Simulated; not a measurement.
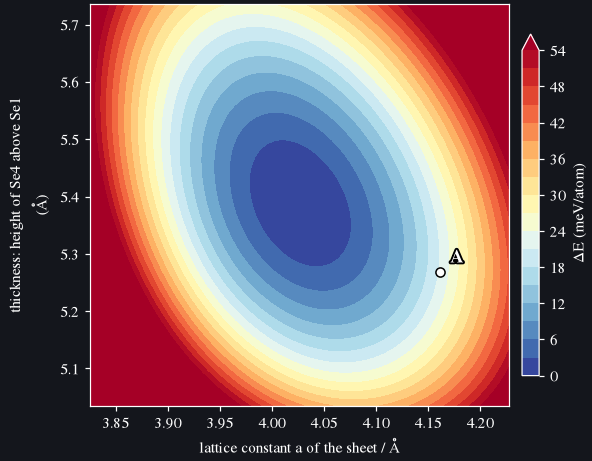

A two-dimensional sheet of InSe (4 atoms in the cell). The lattice constant and the thickness of a sheet are varied, nothing relaxed. First axis: lattice constant a of the sheet (both vectors scaled alike). Second axis: thickness: height of Se4 above Se1, all heights scaled alike. Grid: 7 × 7 points. Points are written as (first, second). All energies are given in meV/atom relative to the lowest grid point. Computed with an electronic-structure code, DFT PBE+D3(BJ), scalar-relativistic, plane waves, PAW. Settings: cutoff 420 eV, k-mesh 9×9×1, gaussian smearing 0.02 eV, no spin polarisation.

In the figure: filled contours, one colour for all values above the top of the scale, the point A. Between grid points the surface is interpolated.

### Which way does the force act at A, and how strong is it?

A, at (4.161 Å, 5.269 Å), is not a stationary point. The computed force is 290 meV/atom for each Å towards smaller values of the first coordinate and 19 meV/atom for each Å towards larger values of the second coordinate.

Time and hardware: the run behind this (4 atoms in its input) took 4.8 min on 2 threads of Intel Xeon 6975P-C (Granite Rapids). The command was `dft run input.yaml --threads 2 --pin off --max-ram 6144MiB --backend cpu --events-out ev --progress --plain --runs-dir out`. The host was shared with other jobs. The program was a development build.
